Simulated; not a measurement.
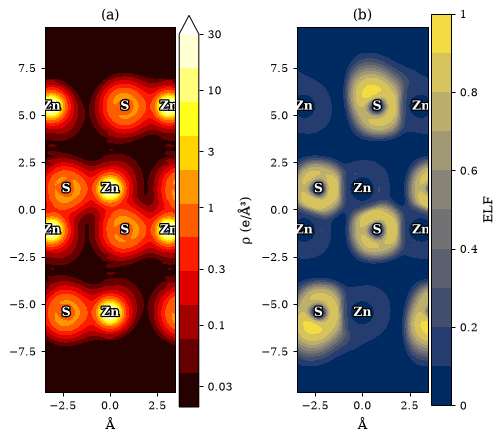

Figure. ZnS (slab). (a) valence charge density (pseudo); (b) electron localisation function on the (100) plane of the calculation cell, a cut from vacuum to vacuum.

Not relaxed (largest force 1.7 eV/Å).

These are results of an electronic-structure code, DFT PBEsol, scalar-relativistic, plane waves, PAW, not measurements.

The density is the valence pseudo-density of a PAW calculation; it isn't the true density close to the nuclei.

What does the map show?

Atoms in the plane: Zn and S.
Zn–S (2.32 Å): the density is about 0.52 e/Å³ at the midpoint; the ELF peaks at about 0.90 in the valence shell of S, 0.8 Å from its nucleus, and is about 0.55 at the midpoint.
The density dies away to nearly zero in the vacuum.
The ELF also peaks beside S, away from the bonds: lone-pair regions.

Does the calculation make it a metal, or give it a gap?

It is gapped, with a Kohn–Sham gap of 1.4 eV at the computed k-points, an upper bound to the gap of this method.

Time and hardware: the PBEsol single point behind this (16 atoms in its input) took 54 s of wall time on 2 threads of Arm Neoverse V2, with a peak memory of 1.2 GiB. The host was shared with other jobs. The program was a development build.
